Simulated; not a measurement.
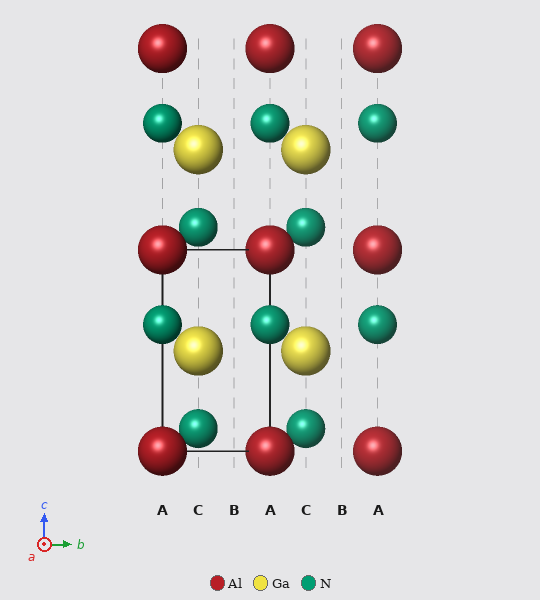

The picture looks along a close-packed row of the hexagonal mesh; c points upwards. The dashed lines mark the three columns A (0, 0), B (1/3, 2/3) and C (2/3, 1/3). The sequence starts with the first layer at or above the cell's origin.

System AlGaN₂; source of the atomic positions: the end point of a relaxation with DFT PBE, scalar-relativistic, plane waves, PAW.

### Read off the stacking sequence over one period.

Al(A) – N(C) – Ga(C) – N(A) (four layers in 5.14 Å).

### How are the N layers alone stacked?

N layers alone: CA, the hexagonal close-packed type.

### Which positions between or in the N layers do the other atoms fill?

Ga: one tetrahedral site; Al: one tetrahedral site in each hexagonal cell.

Heights of the layers:

| layer | atoms (column) | height (Å) | to next (Å) |
| --- | --- | --- | --- |
| 1 | Al(A) | 0.00 | 0.57 |
| 2 | N(C) | 0.57 | 1.98 |
| 3 | Ga(C) | 2.56 | 0.67 |
| 4 | N(A) | 3.23 | 1.91 |

Run time: a run of the PBE cell relaxation behind this (4 atoms in its input) took 36 s on one thread of Intel Xeon Platinum 8375C (Ice Lake). The host was shared with other jobs. The program was a development build.
